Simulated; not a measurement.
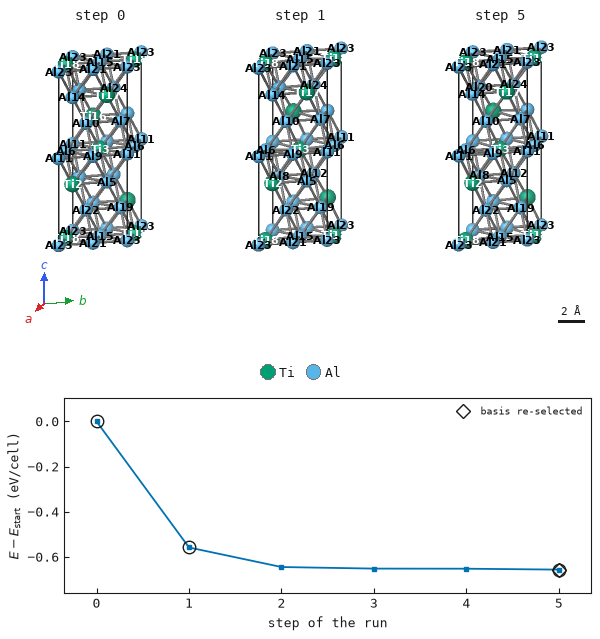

Frames of a relaxation of an interface cell of composition TiAl3, marked on the history of the run. A ball-and-stick model of the cell of the calculation (origin shifted), seen slightly off an axis.

Case: antiphase boundary on (1 1 1), shift by [0.5, 0.5, 0] of the cube.

All numbers below come from DFT PBE, scalar-relativistic, plane waves, PAW.

Input
```yaml
crystal:
  lattice:
    - [5.6281834865, 0.0, 0.0]
    - [-2.8140917432, 4.8741498765, 0.0]
    - [0.0, 0.0, 13.7861777207]
  atoms:
    - { symbol: Ti, position: [0.0, 0.0, 0.0] }
    - { symbol: Ti, position: [0.6666666667, 0.3333333333, 0.1666666667] }
    - { symbol: Ti, position: [0.3333333333, 0.6666666667, 0.3333333333] }
    - { symbol: Al, position: [0.0, 0.5, 0.0] }
    - { symbol: Al, position: [0.6666666667, 0.8333333333, 0.1666666667] }
    - { symbol: Al, position: [0.3333333333, 0.1666666667, 0.3333333333] }
    - { symbol: Al, position: [0.5, 0.0, 0.5] }
    - { symbol: Al, position: [0.1666666667, 0.3333333333, 0.1666666667] }
    - { symbol: Al, position: [0.8333333333, 0.6666666667, 0.3333333333] }
    - { symbol: Al, position: [0.5, 0.5, 0.5] }
    - { symbol: Al, position: [0.8333333333, 0.1666666667, 0.3333333333] }
    - { symbol: Al, position: [0.1666666667, 0.8333333333, 0.1666666667] }
    - { symbol: Al, position: [1.0, 0.0, 0.5] }
    - { symbol: Al, position: [0.6666666667, 0.3333333333, 0.6666666667] }
    - { symbol: Al, position: [0.3333333333, 0.6666666667, 0.8333333333] }
    - { symbol: Ti, position: [0.0, 0.5, 0.5] }
    - { symbol: Ti, position: [0.6666666667, 0.8333333333, 0.6666666667] }
    - { symbol: Ti, position: [0.3333333333, 0.1666666667, 0.8333333333] }
    - { symbol: Al, position: [0.5, 0.0, 0.0] }
    - { symbol: Al, position: [0.1666666667, 0.3333333333, 0.6666666667] }
    - { symbol: Al, position: [0.8333333333, 0.6666666667, 0.8333333333] }
    - { symbol: Al, position: [0.5, 0.5, 0.0] }
    - { symbol: Al, position: [0.8333333333, 0.1666666667, 0.8333333333] }
    - { symbol: Al, position: [0.1666666667, 0.8333333333, 0.6666666667] }
basis:
  ecutwfc: 420
kpoints:
  mp_grid: { grid: [6, 6, 3] }
hamiltonian:
  xc: pbe
scf:
  occupations: { method: gaussian, width: 0.1 }
output:
  forces: true
  stress: true
  eigenvalues: true
  populations: true
  write_density: true
  write_potential: true
  elf: true
  volumetric_format: npy
relax:
  adjacent_minimum: "off"
  f_tol: 0.02
  max_steps: 45
  cell: { fix: [a, b, alpha, beta, gamma], stress_tol: 0.1 }
```

Run as
```bash
dft run input.yaml --threads 4 --pin off --max-ram 11264MiB --backend cpu --events-out ev --progress --plain --runs-dir out
```

> What happens along the run?

After 4 accepted moves (5 points after the start) the energy has fallen by 0.656 eV per cell of the calculation. Largest force component: 1.5 eV/Å at the start, 0.0028 eV/Å at the end. Pressure: 1.31 GPa at the start and −0.99 GPa at the end. At 1 point the geometry stayed and the basis and grid were re-selected for the new cell (energy shift of 4.1 meV per cell of the calculation at most each time). The largest moves relative to the cell, 0.18 Å, are those of Ti1, Ti3, Ti16 and Ti18. Ti3 goes along −c. By element the largest moves are Ti 0.18 Å, Al 0.08 Å. The volume changes by +2.3 %, with a = b unchanged at 5.628 Å, c 13.786 → 14.109 Å (+2.3 %). Near-neighbour distances that change, for instance: Ti1–Ti18 2.814 → 3.154 Å, Al4–Al15 2.814 → 2.998 Å, Al11–Ti16 2.814 → 2.944 Å, Al10–Al14 2.814 → 2.920 Å. The run took 64 s on 4 threads of Intel(R) Xeon(R) 6975P-C (Granite Rapids), on a shared host, peak memory 1.7 GiB. Energy changes below include the shifts from bases selected anew. From step 0 to 1: Ti atoms move most (0.20 Å), volume +1.8 %, energy −0.558 eV per cell of the calculation. From step 1 to 5: Ti atoms move most (0.06 Å), volume +0.5 %, energy −98.1 meV per cell of the calculation.
